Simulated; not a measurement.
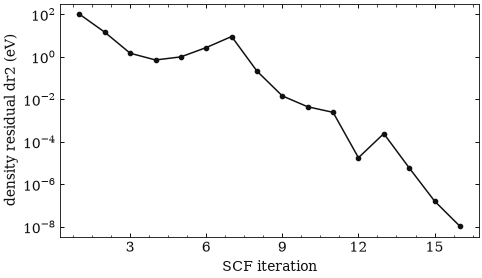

The plot shows the SCF iterations of a calculation: density residual dr2. dr2 is the charge part; the magnetisation has a residual of its own.

The run: LiCoO2 (R-3m, 8 atoms in the cell), by DFT, r2SCAN, PAW, plane waves, scalar-relativistic; cutoff 500 eV, 3×5×5 k-mesh, Gaussian smearing of 0.02 eV, collinear spins.

Question: Did the calculation converge?

Answer: The run converged; it took 16 iterations. The residual falls unevenly and jumps up by a factor of two or more 3 times on the way down. From the first spectrum the program read the system as an insulator and chose the Resta preconditioner.

Cost: the run behind this (8 atoms in its input) took 11 s of wall time on 2 threads (processor not recorded). The program was a development build.
